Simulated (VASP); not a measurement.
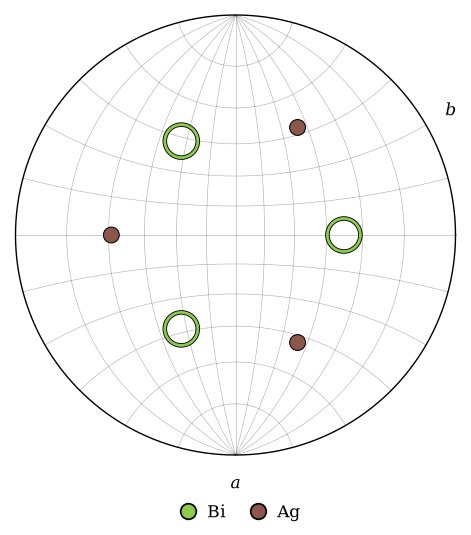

For AgBiSe2, an entry of the Crystallography Open Database, as set up for an electronic-structure calculation: directions from one selenium atom at (0, 0, 0.260) to its bonded neighbours, in stereographic projection down c (filled: above the plane of the page or in it, open: below). The drawing is computed from the coordinates (standard cell, symmetry found to 0.002 Å).

Neighbours are counted up to 3.27 Å for Bi, 3.23 Å for Ag.

```cif
data_structure
_symmetry_space_group_name_H-M 'P 1'
_symmetry_Int_Tables_number 1
_cell_length_a 4.1646
_cell_length_b 4.1646
_cell_length_c 19.7925
_cell_angle_alpha 90.000
_cell_angle_beta 90.000
_cell_angle_gamma 120.000
_cell_volume 297.29
loop_
_atom_site_label
_atom_site_type_symbol
_atom_site_fract_x
_atom_site_fract_y
_atom_site_fract_z
_atom_site_occupancy
Bi1 Bi 0.33333 0.66667 0.16667 1
Ag1 Ag 0.00000 0.00000 0.00000 1
Se1 Se 0.00000 0.00000 0.26000 1
Se2 Se 0.66667 0.33333 0.07333 1
Bi2 Bi 0.00000 0.00000 0.50000 1
Ag2 Ag 0.66667 0.33333 0.33333 1
Se3 Se 0.66667 0.33333 0.59333 1
Se4 Se 0.33333 0.66667 0.40667 1
Bi3 Bi 0.66667 0.33333 0.83333 1
Ag3 Ag 0.33333 0.66667 0.66667 1
Se5 Se 0.33333 0.66667 0.92667 1
Se6 Se 0.00000 0.00000 0.74000 1
```

### How many neighbours are there, and at what angles?

6: 3 Ag at 2.81 Å, 3 Bi at 3.03 Å. Angles between bonds: 87° (3×), 89° (6×), 96° (3×), 174° (3×).

### What is the site's symmetry in the crystal?

Point group 3m (C3v), order 6: one threefold axis, three mirror planes. In R-3m (No. 166, hexagonal axes) this is Wyckoff position 6c.

Timing: the PBE single point behind this (4 atoms in its input) took 5.3 min (wall time) on one MPI rank of Intel Xeon Platinum 8559C (Emerald Rapids). Launch command: `mpirun -np 1 vasp_std > vasp.out`. The host was shared with other jobs.
